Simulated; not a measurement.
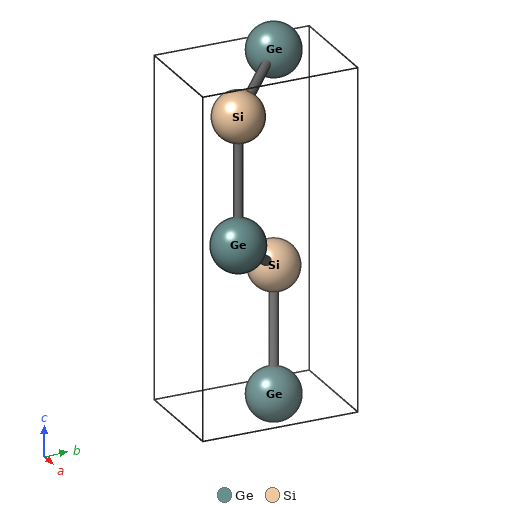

System: SiGe, space group P6_3mc (No. 186). The picture shows the cell.

Starting cell:
```xyz
4
Lattice="3.9045 0.0000 0.0000 -1.9522 3.3814 0.0000 0.0000 0.0000 6.4508" Properties=species:S:1:pos:R:3 pbc="T T T"
Ge    0.0000    2.2542    0.0025
Ge    1.9522    1.1271    3.2279
Si    0.0000    2.2542    2.4165
Si    1.9522    1.1271    5.6419
```

Computed with an electronic-structure code: Born effective charges by linear response at the zone centre, in units of the proton charge, Cartesian axes of the given cell; plane-wave DFT, no spin polarisation. Level: PBEsol.

k mesh 8×8×4; occupations fixed; potentials built-in PAW; wave cutoff 420 eV; density cutoff 1680 eV; program settings xc grid level 2, xc grid task field_response.

What does the calculation give for the mean Born effective charge of each atom? The cases: Ge 1; Ge 2; Si 1; Si 2.

All are equal in size, 0.15 e, and the charges add up to 0.00 e. The diagonal components of each atom differ by at most 0.02 e. The Born charge xx, in e, is −0.14 for Ge 1, −0.14 for Ge 2, 0.14 for Si 1 and 0.14 for Si 2. The Born charge zz, in e, is −0.157 for Ge 1, −0.157 for Ge 2, 0.157 for Si 1 and 0.157 for Si 2.

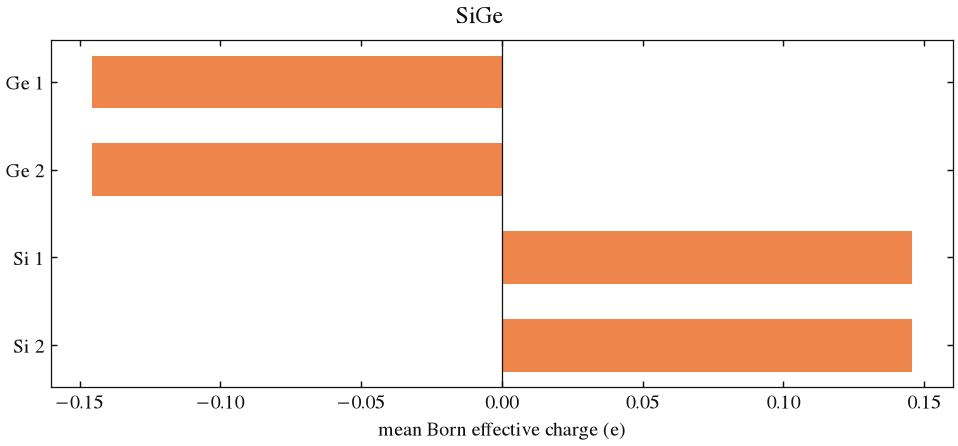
